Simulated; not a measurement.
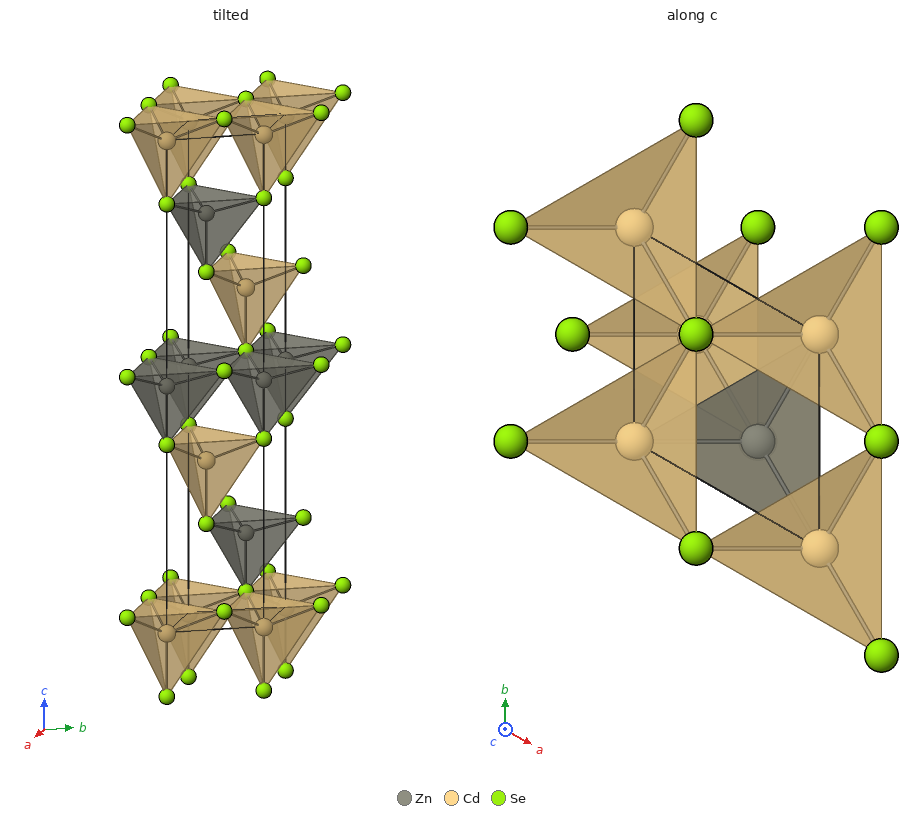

Drawn in the polyhedral manner and seen slightly off an axis and along the c axis. The conventional unit cell is drawn as a box. Some neighbours outside the box are added. Cell: a = 4.21 Å, b = 4.21 Å, c = 20.78 Å, α = 90.00°, β = 90.00°, γ = 120.00°.

Origin of the cell: a structure listed in the Materials Project. Earlier steps of the study may have refined or changed the cell and positions. It was the input of a calculation with the program.

Question: Describe the crystal.

Answer: Its composition is ZnCdSe₂. The space group is R3m (No. 160); the lattice is rhombohedral (trigonal R). With Z = 3, the cell contains 3 Zn, 3 Cd, 6 Se. The polyhedra are CdSe4 tetrahedra and ZnSe4 tetrahedra; they share corners. Each Zn atom is coordinated by four Se in a tetrahedral arrangement at about 2.5 Å. About every Cd there are four Se in a tetrahedral arrangement at about 2.6 Å. Se takes two kinds of site: 3a with three Zn and one Cd in a tetrahedral arrangement (about 2.5 Å to Zn, 2.7 Å to Cd); 3a with three Cd and one Zn in a distorted tetrahedral arrangement (about 2.6 Å to Cd, 2.5 Å to Zn). The bonds build a three-dimensional framework.

Run with an electronic-structure code, DFT r2SCAN, scalar-relativistic, plane waves, PAW and these settings: a cutoff energy of 500 eV, k-points about 0.29 Å⁻¹ apart, Gaussian smearing of 0.02 eV, no spin polarisation.

Question: Predict the gap.

Answer: A semiconductor at this level, with a gap of 1.11 eV, direct.

Question: Predict the Bader charges.

Answer: Zn +0.85 e; Cd +0.81 e; Se -0.83 e.

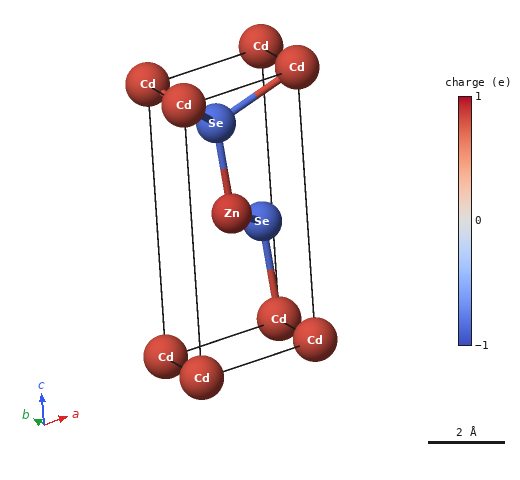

The atoms coloured by those charges. The run's cell of 4 atoms is drawn in a reduced setting, so axes and origin can differ from the first picture.

Question: Does the calculation find this structure at rest?

Answer: No. The largest force is 0.04 eV/Å, on Zn. The pressure is -1.8 GPa, so the cell would contract.

The r2SCAN single point behind this (4 atoms in its input) took 2 min (wall time) on one thread of Intel Xeon at 2.7 GHz, with a peak memory of 0.79 GiB. Launch command: `dft run input.yaml --threads 1 --pin off --max-ram 2560MiB --backend cpu --events-out ev --progress --plain --runs-dir out`. The host was shared with other jobs. The program was a development build.
